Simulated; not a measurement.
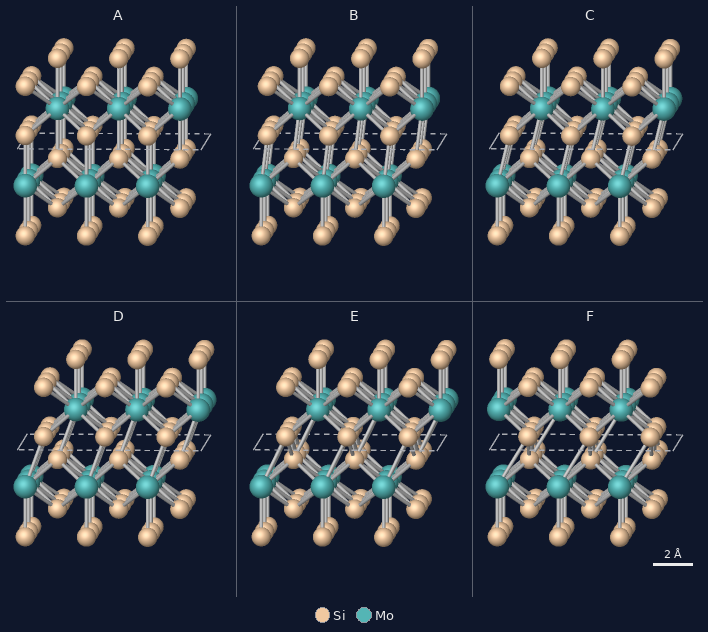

Frames of a one-coordinate scan of crystalline Si2Mo (I4/mmm). Style: ball-and-stick. Shown: the layers on both sides of the dashed plane, from the side, nearly along that plane.

These are results of an electronic-structure code, DFT PBE, scalar-relativistic, plane waves, PAW, not measurements. Settings: plane-wave cutoff 420 eV; k-point mesh 14 × 14 × 3; occupations gaussian; smearing width 0.15 eV; no spin polarisation. Energies (free energies at the smearing named) are counted from the relaxed crystal.

Which coordinate changes from frame to frame?

The crystal above a cut along the (0 0 1) plane of the conventional cell (between a plane of Si below and one of Si above, 1.34 Å apart) is slid rigidly by fractions of an in-plane lattice vector 3.22 Å long (a generalised stacking fault). In the frames the slip is 0.00 (A), 0.10 (B), 0.20 (C), 0.30 (D), 0.40 (E), 0.50 (F). One cut stands in each cell, which starts 15.7 Å high; nothing is relaxed, and the dashed outline marks the cut. Their energies are 0 mJ/m², 400 mJ/m², 1507 mJ/m², 3016 mJ/m², 4378 mJ/m², 4947 mJ/m².

Cost: 6 of the runs behind this (PBE single point; inputs of 12 atoms) took 11 to 63 s of wall time each (median 44 s), on 2 threads of virtual AMD Turin (Zen 5). Launch command: `dft run input.yaml --threads 2 --pin off --max-ram 5120MiB --backend cpu --events-out ev --progress --plain --runs-dir out`. The hosts were shared with other jobs. The program was a development build.
